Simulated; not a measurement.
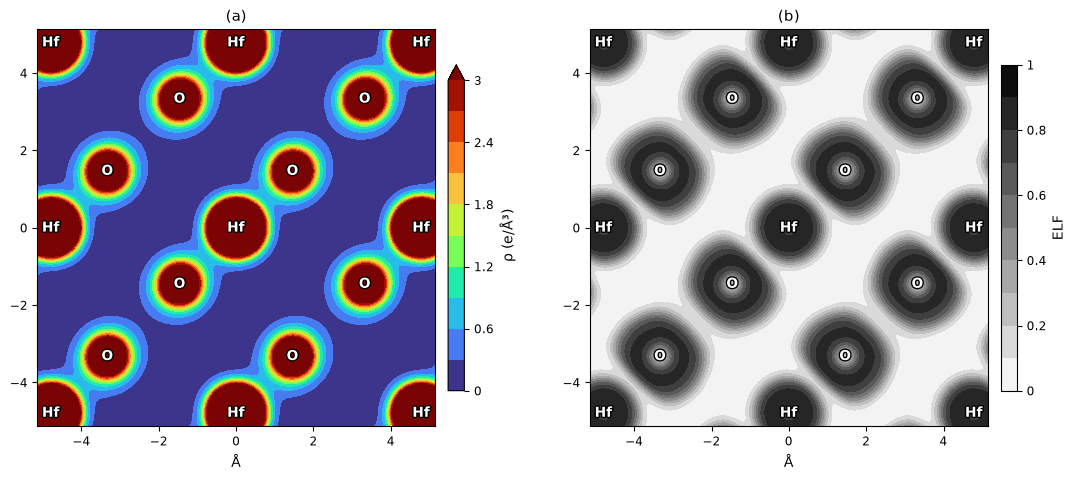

Figure. HfO₂. (a) valence charge density (pseudo); (b) ELF on the (010) plane of the calculation cell.

Space group P4₂/mnm; a cell that goes back to a database of computed crystals (as listed there, or changed since), not necessarily the ambient phase.

Theory: DFT LDA, scalar-relativistic, plane waves, PAW.

The density is the valence pseudo-density of a PAW calculation; it isn't the true density close to the nuclei.

```cif
data_structure
_symmetry_space_group_name_H-M 'P 1'
_symmetry_Int_Tables_number 1
_cell_length_a 4.7889
_cell_length_b 3.1858
_cell_length_c 9.5778
_cell_angle_alpha 90.000
_cell_angle_beta 90.000
_cell_angle_gamma 90.000
_cell_volume 146.12
loop_
_atom_site_label
_atom_site_type_symbol
_atom_site_fract_x
_atom_site_fract_y
_atom_site_fract_z
_atom_site_occupancy
Hf1 Hf 0.00000 0.00000 0.50000 1
Hf2 Hf 0.00000 0.00000 0.00000 1
Hf3 Hf 0.50000 0.50000 0.25000 1
Hf4 Hf 0.50000 0.50000 0.75000 1
O1 O 0.19511 0.50000 0.09755 1
O2 O 0.19511 0.50000 0.59755 1
O3 O 0.69511 0.00000 0.15245 1
O4 O 0.69511 0.00000 0.65245 1
O5 O 0.30489 0.00000 0.34755 1
O6 O 0.30489 0.00000 0.84755 1
O7 O 0.80489 0.50000 0.40245 1
O8 O 0.80489 0.50000 0.90245 1
```

Question: Describe what can be read from this map.

Answer: Atoms in the plane: Hf and O. Hf–O (2.06 Å): the density is about 0.81 e/Å³ at the midpoint; the ELF peaks at about 0.85 in the valence shell of O, 0.6 Å from its nucleus, and drops to about 0.20 between the two atoms (no localised pair shows between them). Between the atoms the lowest density in this plane is 0.03 e/Å³. The features right at Hf lie inside the PAW spheres, where the map follows smoothed inner orbitals and isn't to be read closely.

Timing: the LDA single point behind this (12 atoms in its input) needed 16 s of wall time on 2 threads of Arm Neoverse V1, with a peak memory of 0.57 GiB. The command was `dft run input.yaml --threads 2 --pin off --max-ram 5120MiB --backend cpu --events-out ev --progress --plain --runs-dir out`. The host was shared with other jobs. The program was a development build.
